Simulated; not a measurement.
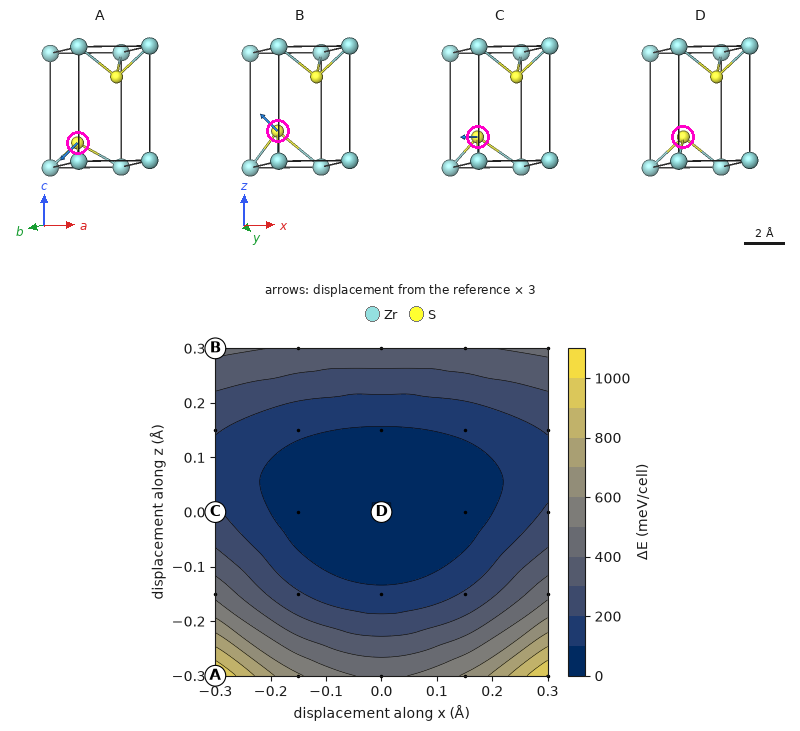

A scan of solid ZrS$_{2}$ (P-3m1): an S atom (one in each cell of 3 atoms) is moved over the plane of the Cartesian directions x and z, all else fixed. The map is interpolated between the computed points (dots). The lettered frames are marked on it. A ball-and-stick model of the cell of the calculation, seen nearly along the normal of the scanned plane. The ringed atoms are those of the scanned coordinates. Blue arrows: displacements from the reference.

These are results of an electronic-structure code, DFT PBE, scalar-relativistic, plane waves, PAW, not measurements. (plane-wave cutoff 420 eV; k-point mesh 12 × 12 × 6; occupations gaussian; smearing width 0.05 eV; no spin polarisation). Energies (free energies at the smearing named) are counted from the cell as listed in its source, which wasn't relaxed.

Q: Describe the energy landscape.

A: In pairs of (displacement along x (Å); displacement along z (Å)): the lowest computed point lies at (0.00, 0.00) (0 meV/cell), the highest at (−0.30, −0.30), (0.30, −0.30) (1007 meV/cell).  Over the ranges scanned the energy rises more along the second axis, the displacement along z. The frames lie at A (−0.30, −0.30): 1007 meV/cell, B (−0.30, 0.30): 424 meV/cell, C (−0.30, 0.00): 213 meV/cell, D (0.00, 0.00): 0 meV/cell.

The computed points:

Rows: displacement along x (Å); columns: displacement along z (Å); values in meV/cell.

```
       −0.30  −0.15  0.00  0.15  0.30
−0.30   1007    474   213   208   424
−0.15    613    212    52   119   385
 0.00    485    126     0    91   374
 0.15    613    212    52   119   385
 0.30   1007    474   213   208   424
```

Limits of the set-up: without a dispersion correction the spacing of layers or molecules that only dispersion holds together is unreliable.

Cost: 15 of the runs behind this (PBE single point; inputs of 3 atoms) needed 5.5 to 60 s of wall time each (median 45 s), on one thread of Arm Neoverse V1 or Intel Xeon Platinum 8259CL (Skylake/Cascade Lake). Launch command: `dft run input.yaml --threads 1 --pin off --max-ram 2560MiB --backend cpu --events-out ev --progress --plain --runs-dir out`. The hosts were shared, and the program was a development build.
